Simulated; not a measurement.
**TiAl: 7 runs along one coordinate**

System: TiAl (2 atoms in the cell).
Method: DFT PBEsol, scalar-relativistic, plane waves, PAW, PAW set soft_1, no spin polarisation.

The 7 runs differ only in the geometry, by a strain of the cell at fixed fractional positions. Against run 4, the strain is εxx = −0.5 η, εyy = −0.5 η and εzz = η. The structure derives from an entry of the Crystallography Open Database.

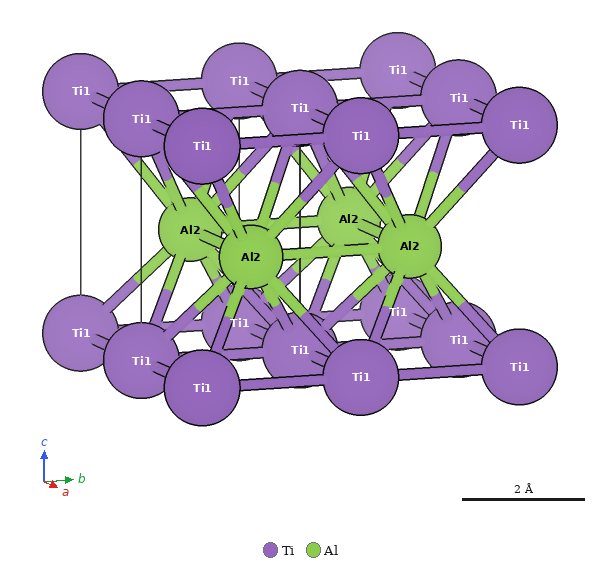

Figure 1. The structure of run 4 (ball-and-stick view of the cell of the calculation, repeated 2 × 2 × 1, seen slightly off an axis; atoms are numbered from 1 in the order of the input).

**Input of run 4**
```yaml
crystal:
  lattice:
    - [2.7947420408, 0.0, 0.0]
    - [0.0, 2.7947420408, 0.0]
    - [0.0, 0.0, 4.0383734491]
  atoms:
    - { symbol: Ti, position: [0.0, 0.0, 0.013120545] }
    - { symbol: Al, position: [0.5, 0.5, 0.4767233018] }
basis:
  ecutwfc: 520.0
kpoints:
  mp_grid: { grid: [16, 16, 12] }
hamiltonian:
  xc: pbesol
  pseudopotentials: { kind: paw, paw: { folder: soft_1 } }
scf:
  occupations: { method: gaussian, width: 0.15 }
output:
  forces: true
  stress: true
  eigenvalues: true
```

Command:
```bash
dft run input.yaml --threads 1 --pin off --max-ram 2048MiB --backend cpu --events-out ev --progress --plain --runs-dir out
```

Run 3 differs from it as follows:
```diff
-    - [2.7947420408, 0.0, 0.0]
-    - [0.0, 2.7947420408, 0.0]
-    - [0.0, 0.0, 4.0383734491]
+    - [2.8273007856, 0.0, 0.0]
+    - [0.0, 2.8273007856, 0.0]
+    - [0.0, 0.0, 3.9442793477]
```

**Results, with one run withheld**

```csv
run,strain parameter η (%),"free energy per atom, from the lowest run given (meV)",pressure (GPa)
1,−7.0000,23.82,1.17
2,−4.6700,11.11,1.03
3,−2.3300,?,?
4,0.0000,0.00,1.08
5,2.3300,3.44,1.19
6,4.6700,14.38,1.40
7,7.0000,32.71,1.73
```

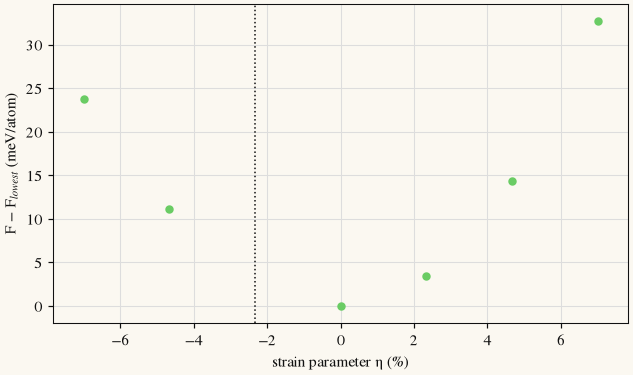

Figure 2. Free energy per atom of the runs given; the dotted line marks run 3.

Fit the runs given and predict run 3.

A cubic polynomial in the coordinate, fitted to the 6 runs given, misses them by at most 0.17 meV per atom. With x = η − 0.3883, it reads F = 0.16598 + 0.5565 x + 0.58972 x² + 0.01088 x³ (meV per atom). At run 3 it gives 2.79 meV per atom, and the run itself gives 3.09. The fit has its minimum at η = −0.0899 %.

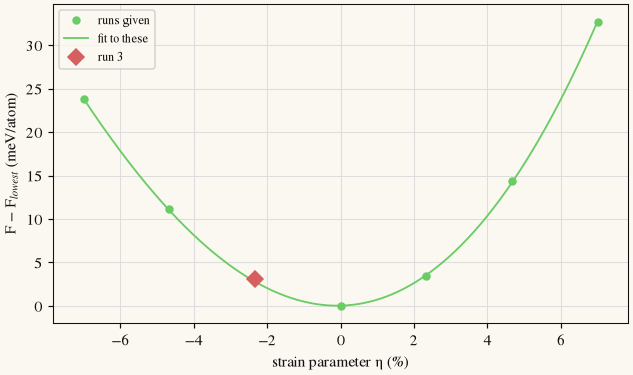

Figure 3. The fit and the withheld run.

**Output, shortened to warnings, some set-up lines, iterations and results (run 3)**
```
Warning: [file] the record states the generating functional pbe (its physics header spells it `PBE`), which answers neither for hamiltonian.xc's functional nor for the pbesol family's — results may be inconsistent (PPs are generated against a specific XC)
Warning: [file] the record states the generating functional pbe (its physics header spells it `PBE`), which answers neither for hamiltonian.xc's functional nor for the pbesol family's — results may be inconsistent (PPs are generated against a specific XC)
Basis set: ecut = 520 eV, 855 PW (Γ), exchange–correlation on 48×48×60 points (8 copies of the dense FFT grid, shifted against one another)
Symmetry: 8 space group operations
k-points: 315 of 3072 (time reversal used)
Initial density: superposition of atomic densities (chi_scale 0.1, normalization cell, long waves kept (reshape's long-wave potential 0.00 eV rms))
[...]
SCF iter   1: F=—  HF=-2999.513261 eV  |F-HF|=—  |Δ(HF+E_count)|=         —  Δρ=4.67e-2  dr2=7.53e-1  ethr=3.10e-3  ⟨swp⟩=4.9  Hψ=18775  notcnv=0
SCF iter   2: F=—  HF=-2999.318793 eV  |F-HF|=—  |Δ(HF+E_count)|=   1.94e-1  Δρ=2.52e-2  dr2=2.60e-1  ethr=3.10e-3  ⟨swp⟩=2.0  Hψ=7589  notcnv=0  defer=38
SCF iter   3: F=—  HF=-2999.212345 eV  |F-HF|=—  |Δ(HF+E_count)|=   1.06e-1  Δρ=3.79e-3  dr2=9.94e-3  ethr=1.73e-3  ⟨swp⟩=2.0  Hψ=6212  notcnv=0  defer=40
SCF iter   4: F=—  HF=-2999.209934 eV  |F-HF|=—  |Δ(HF+E_count)|=   2.41e-3  Δρ=1.41e-3  dr2=1.56e-3  ethr=6.63e-5  ⟨swp⟩=1.9  Hψ=5610  notcnv=0  defer=35
SCF iter   5: F=—  HF=-2999.209485 eV  |F-HF|=—  |Δ(HF+E_count)|=   4.49e-4  Δρ=4.04e-4  dr2=7.39e-5  ethr=1.04e-5  ⟨swp⟩=2.0  Hψ=4738  notcnv=0  defer=35
SCF iter   6: F=—  HF=-2999.209470 eV  |F-HF|=—  |Δ(HF+E_count)|=   1.47e-5  Δρ=8.05e-5  dr2=1.88e-6  ethr=4.93e-7  ⟨swp⟩=2.2  Hψ=4874  notcnv=0  defer=35
SCF iter   7: F=-2999.209470 eV  HF=-2999.209470 eV  |F-HF|=7.75e-9  |Δ(HF+E_count)|=   3.38e-7  Δρ=1.47e-5  dr2=4.81e-8  ethr=6.67e-10  ⟨swp⟩=3.3  Hψ=14202  notcnv=0
SCF 1 converged in 7 iterations: F = -2999.209470 eV  dr2 = 4.81e-8
SCF converged after 7 iterations
Free energy (F): -2999.209470 eV
Harris-Foulkes:  -2999.209470 eV  (|F-HF|=7.75e-9)
Internal energy: -2999.189369 eV  (E = F + TS)
E sigma→0 (E₀):  -2999.199420 eV
Entropy (-TS):   -0.020102 eV (-10.051 meV/atom)
Fermi energy:    11.221224 eV
--- Per-component energies (eV) ---
  E_band       = -159.893980
  E_kinetic    = 305.556491
  E_local      = -1117.176421  (includes V_loc(G=0)·N_el)
  E_nonlocal   = 73.190436
  E_hartree    = 465.758073
  E_xc         = -153.483147
  E_vxc        = -175.398095  (∫ρ·V_xc dr)
  E_paw        = -1474.579075  (= ΣΔE_a)
  E_vpaw       = -177.577928  (= ΣTr[D̂ρ^β])
  E_aug_tail   = -0.000026  (compensation charges beyond the density's cutoff)
  E_ewald      = -1098.614223
  E_core_change = 0.158524  (= ΣΔE_core)
  E_smearing   = -0.020102  (= −TS)
  E_closure    = 0.000000  (closes the sum)
  Σ components = -2999.209470   (vs F -2999.209470, Δ=0.00e0)
--- Forces (eV/Å), atoms counted from 1 ---
  atom   1  Ti    -0.00000000     0.00000000    -0.93891027
  atom   2  Al    -0.00000000     0.00000000     0.93889482
  max |Σ_I F_I| component: 1.55e-5 eV/Å
--- Stress (GPa, compression-positive) ---
        0.220347       0.000000      -0.000000
        0.000000       0.220347       0.000000
       -0.000000       0.000000       2.616257
  P = ⅓ Tr σ = 1.0190 GPa (10.190 kbar)
```

The program warns: the PAW datasets were made with another functional.

Run times: 7 timed runs behind this (PBEsol single point; inputs of 2 atoms) took 25 to 35 s of wall time each (median 27 s), on one thread of Arm Neoverse N1. The hosts were shared, so the times are rough. The program was a development build.
